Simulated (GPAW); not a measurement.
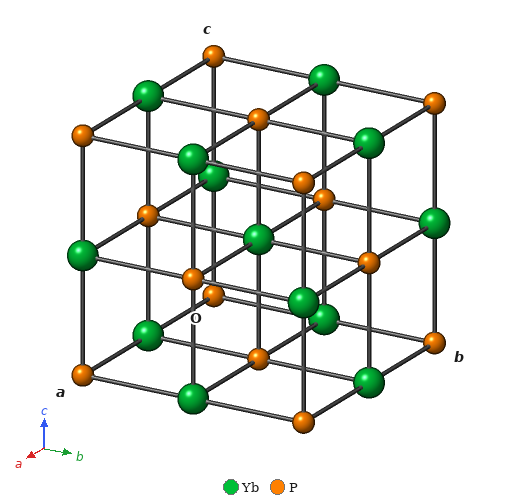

For YbP, an entry of the Crystallography Open Database, as set up for an electronic-structure calculation: one unit cell is drawn above. All values are computed from the atomic coordinates in the standard setting (tolerance 0.002 Å).

```xyz
8
Lattice="5.5515 0.0000 0.0000 0.0000 5.5515 0.0000 0.0000 0.0000 5.5515" Properties=species:S:1:pos:R:3 pbc="T T T"
Yb    2.7757    0.0000    0.0000
P     0.0000    0.0000    0.0000
Yb    2.7757    2.7757    2.7757
P     0.0000    2.7757    2.7757
Yb    0.0000    0.0000    2.7757
P     2.7757    0.0000    2.7757
Yb    0.0000    2.7757    0.0000
P     2.7757    2.7757    0.0000
```

What is its point group?

m-3m (Oh), order 48, cubic system: three fourfold axes, four threefold axes, six twofold axes, nine mirror planes, an inversion centre.

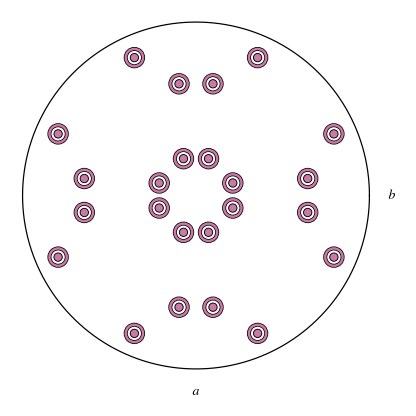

Stereographic projection: filled dots lie in the upper hemisphere, open rings in the lower. The poles are one general form. The c axis points at the viewer.

What does this class allow?

Class m-3m is centrosymmetric, so neither piezoelectric nor pyroelectric; it is not chiral. Its Laue class is m-3m.

Run time: a run of the PBE single point behind this (2 atoms in its input) took 3.7 min on one thread of Arm Neoverse V1. The host was shared with other jobs.
